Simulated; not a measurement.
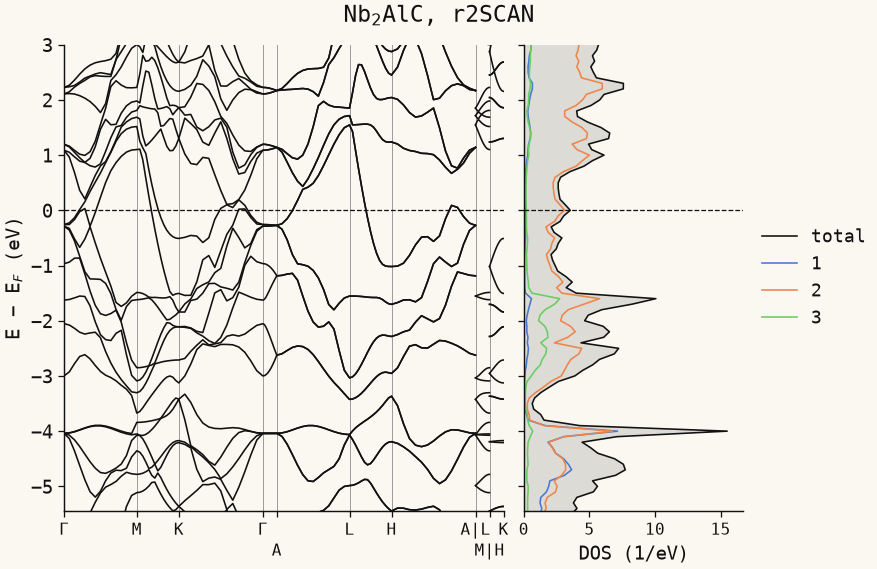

Band structure and density of states. Energies are counted from the Fermi level. The partial curves are projected on Löwdin-orthogonalised atomic shells.

System: Nb2AlC, space group P6_3/mmc, 8 atoms in the cell.

Method: DFT r2SCAN, scalar-relativistic, plane waves, PAW, no spin polarisation, 12×12×4 k mesh, 500 eV cutoff, Gaussian smearing of 0.1 eV.

Assign each number in the legend. The candidates: Al 3p, C 2p, Nb 4d.

Answer. 1 is C 2p; 2 is Nb 4d; 3 is Al 3p.

Does this material conduct, going by its bands?

Answer. A metal: 2 bands cross the Fermi level along this path.

Cost: the r2SCAN single point behind this (8 atoms in its input) took 2.1 min of wall time on 2 threads of virtual AMD Turin (Zen 5), with a peak memory of 1.1 GiB. The host was shared, so the time is rough. The program was a development build.
